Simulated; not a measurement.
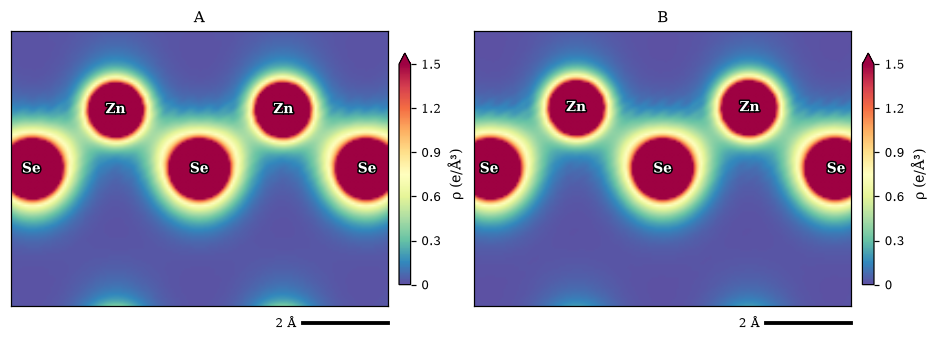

ZnSe. The valence electron density of two cells that differ in size, on the (101̄) plane of each (indices in the axes of the calculation cell), at one length scale and on one colour scale; one has 21.8 and the other 24.1 Å³ an atom.

The calculation used an electronic-structure code, Kohn-Sham DFT of a periodic cell, revPBE0, built-in PAW.

Core electrons are frozen (PAW), and the valence fields are smoothed inside the atomic spheres.

> Which panel shows the smaller cell, and what does the compression change?

Panel A is the smaller cell, by 9 % in volume. From the larger cell to the smaller, the shortest Zn–Se contact goes from 2.50 to 2.42 Å, and the density at its midpoint from 0.43 to 0.49 e/Å³; the pressure goes from −1.1 to 6 GPa; the Kohn–Sham gap goes from 2.9 eV to 3.4 eV.

Cost: two timed runs behind this (revPBE0 single point; inputs of 2 atoms) needed 11 s of wall time each, on 2 threads of Intel Xeon Platinum 8375C (Ice Lake). The hosts were shared, so the times are rough. The program was a development build.
